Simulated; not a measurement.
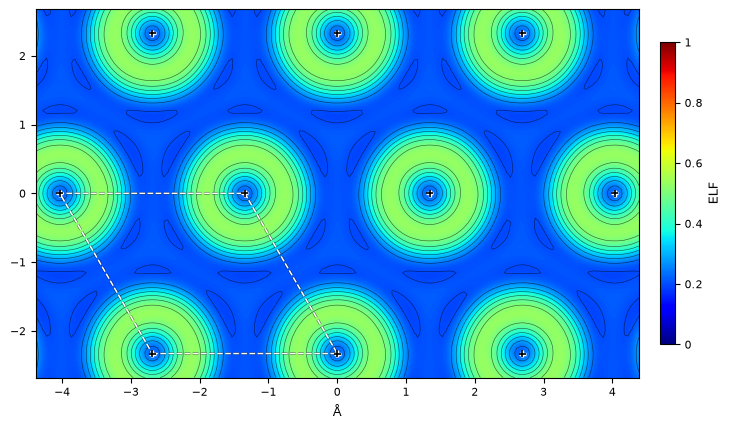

The ELF on a plane through atoms (crosses mark nuclei in the plane).

Theory: DFT PBE, scalar-relativistic, plane waves, PAW.

Candidates:
A. ZrW2, a = 7.80 Å, b = 7.80 Å, c = 7.80 Å, α = 90.00°, β = 90.00°, γ = 90.00°. Space group Fd-3m; changed on purpose from its base cell (volume × 1.06); computed pressure about −11 GPa in this cell.
B. Pd, a = 2.69 Å, b = 2.69 Å, c = 4.48 Å, α = 90.00°, β = 90.00°, γ = 120.00°. Space group P6₃/mmc; a structure from a database of computed crystals, not necessarily the ambient phase; changed on purpose from its base cell (volume × 0.91, shape and atoms relaxed); computed pressure about 20 GPa in this cell; spin-polarised.
C. ZrRu, a = 3.38 Å, b = 3.38 Å, c = 3.38 Å, α = 90.00°, β = 90.00°, γ = 90.00°. Space group Pm-3m; changed on purpose from its base cell (volume × 1.10); computed pressure about −14 GPa in this cell; computed without spin polarisation.

Which system is this?

Answer. Candidate B: Pd on the (001) plane of the conventional cell, which holds Pd. Pd–Pd (2.69 Å): the ELF is about 0.20 at the midpoint: no shared electron pair shows on this line.

Wall-clock times: PBE single point (2 runs, 2 to 6 atoms), 5.2 to 12 s each on one thread of Arm Neoverse V1; PBE fixed-volume relaxation (2 atoms), 98 s on one thread of Arm Neoverse N1. This isn't a like-for-like benchmark. The hosts were shared with other jobs. The program was a development build.
